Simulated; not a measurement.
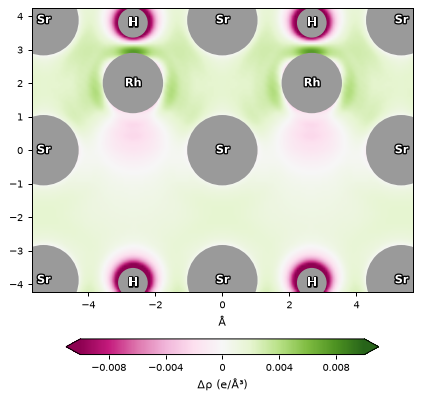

Sr2H5Rh: difference of two self-consistent densities at the same geometry, ρ(PBEsol) − ρ(PBE), on the (100) plane of the conventional cell. Grey discs cover the cores, where the PAW densities can't be compared. Cores are masked to 1.0 Å (Sr), 0.4 Å (H) and 0.9 Å (Rh).

Space group I4mm. The cell comes from a database of computed structures, not from a measurement.

Both runs: unnamed code, scalar-relativistic, plane waves and PAW, same cutoff, k-points and PAW files (made with PBE).

How does the change of level move the electrons?

Against PBE, and outside the masked cores, the largest gain lies in the shortest H–Rh contact, between the masked cores, and the largest loss lies at the edge of the masked core of H.
Bader charges are Sr +1.42, H −0.52 to −0.45 and Rh −0.54 e with PBE and Sr +1.40, H −0.49 to −0.42 and Rh −0.61 e with PBEsol.
At this volume the pressure is 1 GPa with PBE and −1 GPa with PBEsol.
The gap on the mesh is 0.59 eV with PBE and 0.55 eV with PBEsol.

Run times: 92 s (PBEsol) and 110 s (base cell), on 2 threads of Intel(R) Xeon(R) Processor @ 2.50GHz (Skylake/Cascade Lake) (shared host).
